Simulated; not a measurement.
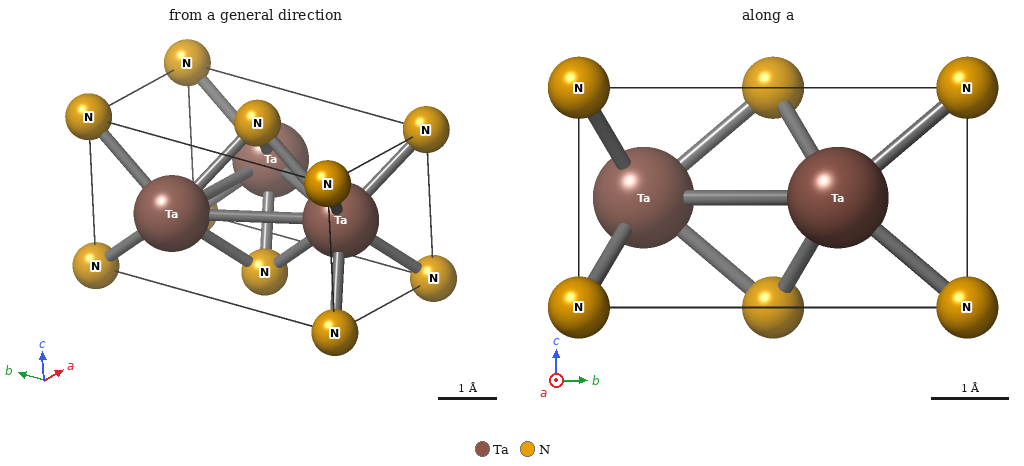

The image is a ball-and-stick drawing of a crystal, viewed from a general direction and along the a axis. The conventional unit cell is outlined; an atom on or near a face, edge or corner is repeated at each equivalent position.

Size of the cell: a = 2.93 Å, b = 5.06 Å, c = 2.87 Å, α = 90.00°, β = 94.30°, γ = 90.00°.

Question: Count the atoms and give the formula.

Answer: TaN. The cell holds 2 Ta, 2 N, counting shared atoms by their share.

Question: Which Bravais lattice does it have?

Answer: Base-centred monoclinic.

Question: Which space group does it belong to?

Answer: C2 (No. 5), with Ta on 2b and N on 2a.

Question: In how many dimensions do the bonds extend?

Answer: The bonds build a three-dimensional framework.

The model was built from a structure as deposited in the Crystallography Open Database. The cell was then strained or its atoms displaced on purpose. It was run through an electronic-structure code as a DFT input.

The PBEsol single point behind this (2 atoms in its input) needed 34 s of wall time on one thread of Intel Xeon 6975P-C (Granite Rapids), with a peak memory of 1.3 GiB. The host was shared, so the time is rough. The program was a development build.
